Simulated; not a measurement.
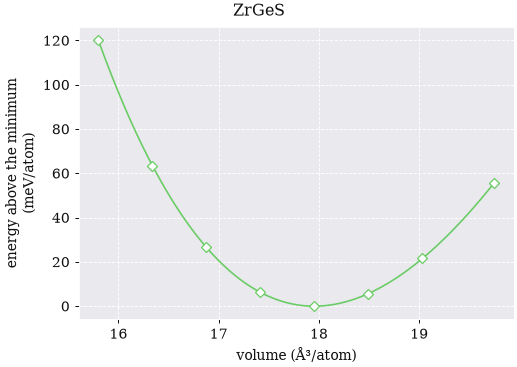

The picture above shows the energy above the minimum against volume for ZrGeS, space group P4/nmm (No. 129).

The given structure:
```xyz
6
Lattice="3.6482 0.0000 0.0000 0.0000 3.6482 0.0000 0.0000 0.0000 8.0945" Properties=species:S:1:pos:R:3 pbc="T T T"
Zr    0.0000    1.8241    2.2350
Zr    1.8241    0.0000    5.8595
Ge    0.0000    0.0000    0.0000
Ge    1.8241    1.8241    0.0000
S     0.0000    1.8241    5.0256
S     1.8241    0.0000    3.0689
```

Method: third-order Birch-Murnaghan fit to density functional energies at scaled volumes of the given relaxed cell, shape and atoms relaxed at each volume; energies count from the fitted minimum; plane waves with PAW datasets, Γ-centred k mesh. Level: PBE, no spin polarisation.

wave cutoff 420 eV; k mesh 10×10×6; occupations Gaussian; smearing width 0.1 eV.

From this curve and the settings, what does the calculation give for the pressure at the same points?

The pressure falls from 20.09 GPa at volume 15.800 Å³/atom to −9.10 GPa at 19.750 Å³/atom, and changes sign near 17.95 Å³/atom.

| volume (Å³/atom) | pressure (GPa) |
| --- | --- |
| 15.800 | 20.09 |
| 16.339 | 13.75 |
| 16.878 | 8.38 |
| 17.416 | 3.84 |
| 17.955 | −0.02 |
| 18.494 | −3.30 |
| 19.032 | −6.08 |
| 19.750 | −9.10 |

Wall-clock times with 6 atoms in the input, where recorded: PBE fixed-volume relaxation (7 runs), 30 to 50 s each on 2 threads of Arm Neoverse V2; PBE cell relaxation, 40 s on 4 threads of Intel Xeon Platinum 8259CL (Skylake/Cascade Lake). Each time covers all that its run computed. The hosts were shared with other jobs. The program was a development build.
